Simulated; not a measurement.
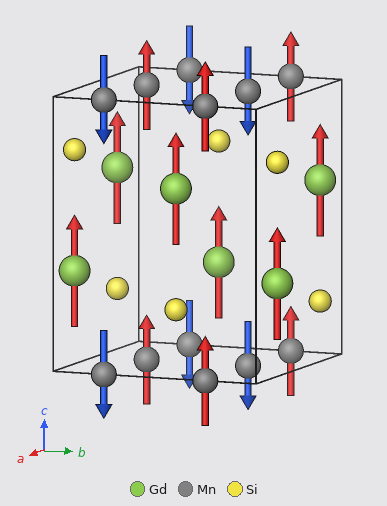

We look at a spheres-only model of the crystal slightly off an axis. The parallelepiped is the cell (the run's own, in a reduced setting). Arrows are the site magnetic moments above 0.25 μB (those induced on non-metal atoms are left out); longer means larger, and red and blue are up and down (without spin-orbit coupling the axis itself is arbitrary).

This is the lowest state found for GdMnSi. Theory: DFT, PAW plane waves, r2SCAN. Numerical settings: plane waves up to 500 eV, k-points about 0.27 Å⁻¹ apart, tetrahedron occupations, collinear spins.

### Classify the order and state the moments.

Ferrimagnetic (within this cell). Site moments: 4 Gd +7.3 μB, 2 Mn +3.7 μB and 2 Mn −3.5 μB. The net spin moment of the whole cell is 31.7 μB, including what lies between the atoms and on sites without an arrow.

The picture shows a structure as deposited in the Crystallography Open Database, scaled to 101.8 % of the listed volume; the geometry isn't optimised. A calculation with the program used it as input.

The run behind this (12 atoms in its input) needed 13 min of wall time on 2 threads (processor not recorded). The program was a development build.
